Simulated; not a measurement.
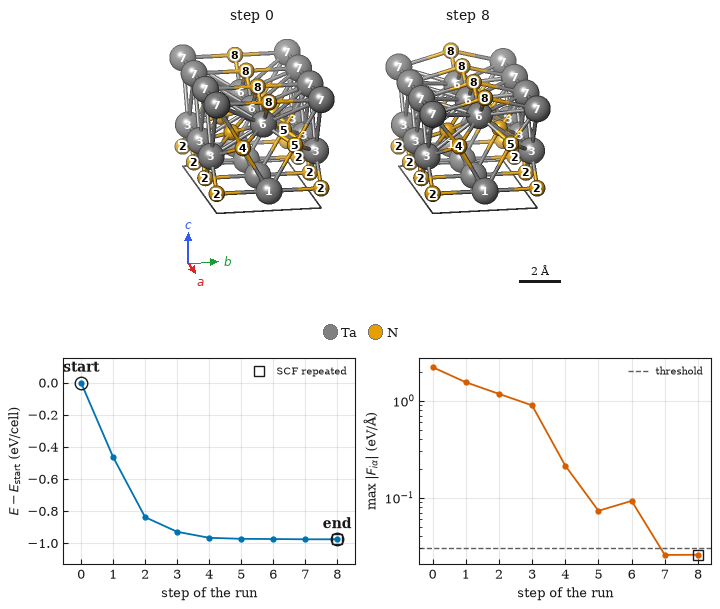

First and last geometry of a constrained relaxation of a slab of composition TaN (cut from the P6/mmm phase), with the history of the run. A ball-and-stick model of the 3 × 1 repeat of the cell, outlined in the plane, without the vacuum, seen slightly off an axis.

Case: clean slab, lower half held. The slab is the (1 0 0) face of TaN. 3 atoms are held fixed.

Theory: DFT PBEsol, scalar-relativistic, plane waves, PAW.

Input file:
```yaml
crystal:
  lattice:
    - [2.9035873909, 0.0, 0.0]
    - [0.0, 5.2050894151, 0.0]
    - [0.0, 0.0, 21.5077396624]
  atoms:
    - { symbol: Ta, position: [0.0, 0.5, 0.395206569] }
    - { symbol: "N", position: [0.0, 0.0, 0.395206569] }
    - { symbol: Ta, position: [0.5, 0.0, 0.4650688563] }
    - { symbol: "N", position: [0.0, 0.25, 0.5] }
    - { symbol: "N", position: [0.0, 0.75, 0.5] }
    - { symbol: Ta, position: [0.5, 0.5, 0.5349311437] }
    - { symbol: Ta, position: [0.0, 0.0, 0.604793431] }
    - { symbol: "N", position: [0.0, 0.5, 0.604793431] }
basis:
  ecutwfc: 420
kpoints:
  mp_grid: { grid: [10, 6, 1] }
hamiltonian:
  xc: pbesol
scf:
  occupations: { method: gaussian, width: 0.1 }
output:
  forces: true
  eigenvalues: true
relax:
  adjacent_minimum: "off"
  f_tol: 0.03
  max_steps: 70
  constraints: [{ sites: [0, 1, 2] }]
efield:
  axis: 3
  dipole_correction: true
  ramp_width: 0.04
```

Run as
```bash
dft run input.yaml --threads 2 --pin off --max-ram 5120MiB --backend cpu --events-out ev --progress --plain --runs-dir out
```

Did the run converge, and what did it change?

Answer. It converged. The largest move is that of Ta7, 0.47 Å along the normal (−c). By element the largest moves are Ta 0.47 Å, N 0.22 Å. The cell stays as it was. Some distances before and after: N4–Ta7 2.603 → 2.149 Å, Ta3–Ta7 3.337 → 2.921 Å, Ta1–Ta6 3.337 → 3.728 Å, Ta6–Ta7 3.337 → 3.041 Å. Among the angles between lasting bonds that change: Ta7–N8–Ta7 180.0° → 150.2°, Ta6–N8–Ta7 90.0° → 80.2°, Ta1–N4–Ta7 180.0° → 171.3°. After 7 accepted moves (8 points after the start) the energy has fallen by 0.976 eV per cell of the calculation. Largest force component left free by the constraints: 2.2 eV/Å at the start, 0.026 eV/Å at the end. 1 step only repeated the SCF at the same geometry.

```csv
step,"E − E(0), meV/atom","largest force component, eV/Å",note
0,0.00,2.2273,
1,-57.86,1.5555,
2,-104.72,1.1803,
3,-116.10,0.8976,
4,-120.79,0.2143,
5,-121.58,0.0732,
6,-121.75,0.0926,
7,-121.95,0.0256,
8,-121.95,0.0257,"same geometry, SCF repeated"
```

Cost: a run of the PBEsol relaxation behind this (8 atoms in its input) needed 1.8 min on 2 threads of Intel Xeon Platinum 8488C (Sapphire Rapids), with a peak memory of 0.71 GiB. The host was shared with other jobs. The program was a development build.
